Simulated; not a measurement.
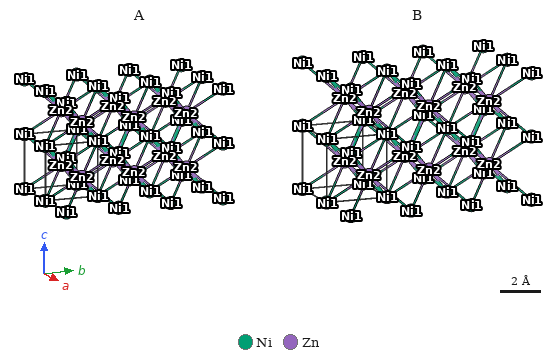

Two geometries of a crystal of ZnNi (a generated structure, set up in Pm-3m) (coarse preliminary run), drawn at one scale. One is the start of a relaxation, the other its converged end. The picture is a ball-and-stick view of the cell of the calculation, repeated 2 × 3 × 2 with one cell outlined, seen slightly off an axis.

The calculation used an electronic-structure code, DFT r2SCAN, scalar-relativistic, plane waves, PAW. Set-up: plane-wave cutoff 500 eV; k-point mesh 6 × 6 × 6; occupations gaussian; smearing width 0.1 eV; collinear spin; cell and atoms relaxed; force threshold 0.05 eV/Å; at most 60 steps.

> Which geometry has the lower energy?

Structure A is the relaxed one. Case: Ba → Ni on all its sites, cell and atoms relaxed. No atom moves by more than 0.005 Å relative to the cell. Cell: a = b = c 3.291 → 2.853 Å (−13.3 %). Volume −34.8 %. Among the contacts that change: Ni1–Zn2 2.850 → 2.471 Å. The space group stays Pm-3m (No. 221). After 4 accepted moves (5 points after the start) the energy has fallen by 746 meV per atom. All forces vanish by symmetry, so only the cell relaxes. The pressure goes from −25.08 to −0.36 GPa. The SCF was repeated once at an unchanged geometry on a basis and grid sized afresh for the cell, which shifted the energy by 1.2 meV per atom at most.

The r2SCAN cell relaxation behind this (2 atoms in its input) needed 54 s (wall time) on one thread (processor not recorded). The program was a development build.
